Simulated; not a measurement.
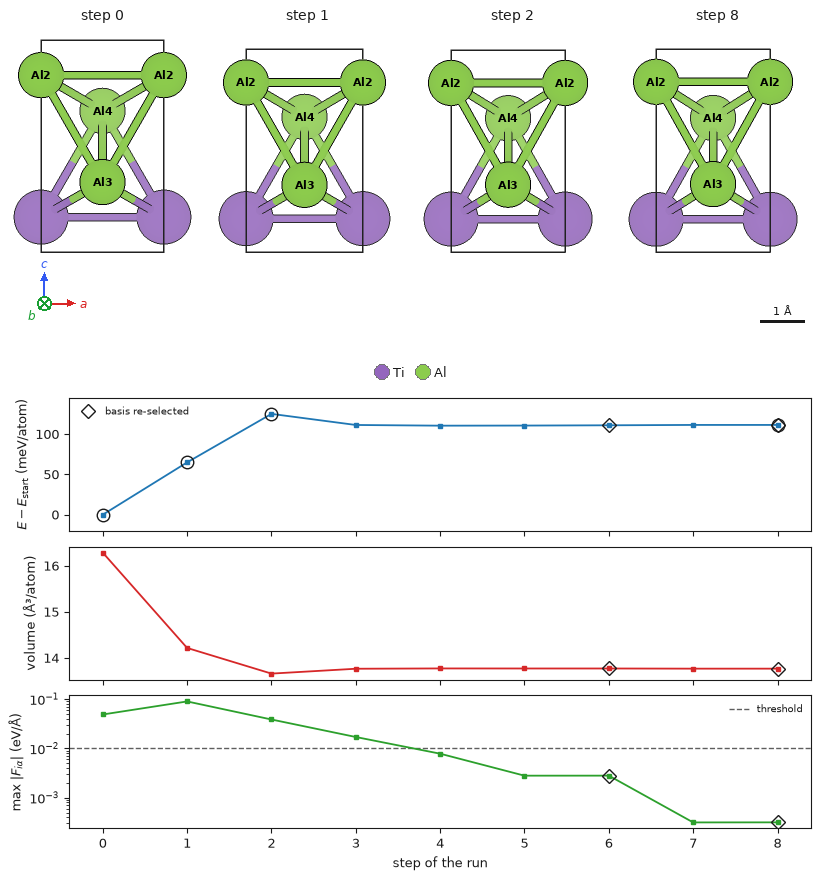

Frames of a relaxation of crystalline TiAl3 (set up in Pmm2), marked on the history of the run. Style: ball-and-stick. Shown: the cell of the calculation, along the b axis.

The run lets cell and atoms move.

Method: Kohn-Sham DFT of a periodic cell, PBEsol, built-in PAW.

Input
```yaml
crystal:
  lattice:
    - [2.839677, 0.0, 0.0]
    - [0.0, 4.681264, 0.0]
    - [0.0, 0.0, 4.900742]
  atoms:
    - { symbol: Ti, position: [0.0, 0.5, 0.165916] }
    - { symbol: Al, position: [0.0, 0.0, 0.8359] }
    - { symbol: Al, position: [0.5, 0.0, 0.330912] }
    - { symbol: Al, position: [0.5, 0.5, 0.667271] }
hamiltonian:
  xc: pbesol
  pseudopotentials: { kind: paw }
kpoints:
  mp_grid: { grid: [9, 6, 6] }
scf:
  occupations: { method: fermi_dirac, width: 0.05 }
output:
  forces: true
  stress: true
  eigenvalues: true
relax:
  f_tol: 0.01
  max_steps: 40
  cell: { stress_tol: 0.05, p_target: 20.0 }
```

Launched with:
```bash
dft run input.yaml --threads 2 --pin off --max-ram 5632MiB --backend cpu --events-out ev --progress --plain --runs-dir out
```

> What happens along the run?

An Al atom moves most relative to the cell: 0.026 Å along −c. By element the largest moves are Al 0.026 Å, Ti 0.016 Å. The volume changes by −15.5 %, with a 2.840 → 2.635 Å (−7.2 %), b 4.681 → 4.453 Å (−4.9 %), c 4.901 → 4.692 Å (−4.3 %). Among the contacts that change: Al–Al 2.840 → 2.635 Å, Ti–Ti 2.840 → 2.635 Å, Al–Al 2.863 → 2.701 Å, Al–Ti 2.845 → 2.692 Å. The space group stays Pmm2 (No. 25). After 6 accepted moves (8 points after the start) the energy has risen by 111 meV per atom. With the target pressure of 20 GPa, the enthalpy E + pV changes by −203 meV per atom. Largest force component: 0.049 eV/Å at the start, 0.00032 eV/Å at the end. Pressure: −2.41 GPa at the start and 20.00 GPa at the end. At 2 points the geometry stayed and the basis and grid were re-selected for the new cell (energy shift of 0.3 meV per atom at most each time). Energy changes below include the shifts from bases selected anew. From step 0 to 1: volume −12.7 %, energy +65.0 meV per atom. From step 1 to 2: volume −3.9 %, energy +60.2 meV per atom. From step 2 to 8: volume +0.8 %, energy −13.7 meV per atom.

```csv
step,"E − E(0), meV/atom","largest force component, eV/Å","pressure, GPa","volume, Å³/atom",note
0,0.00,0.0490,-2.41,16.287,
1,64.96,0.0902,14.66,14.218,
2,125.18,0.0388,21.48,13.661,
3,111.40,0.0171,20.08,13.766,
4,110.54,0.0078,19.98,13.773,
5,110.67,0.0028,20.00,13.772,
6,111.01,0.0028,19.95,13.772,"same geometry, new basis"
7,111.45,0.0003,20.00,13.768,
8,111.46,0.0003,20.00,13.768,"same geometry, new basis"
```

Cost: the PBEsol cell relaxation behind this (4 atoms in its input) took 23 s of wall time on 2 threads of Intel Xeon Platinum 8375C (Ice Lake), with a peak memory of 0.49 GiB. The host was shared with other jobs. The program was a development build.
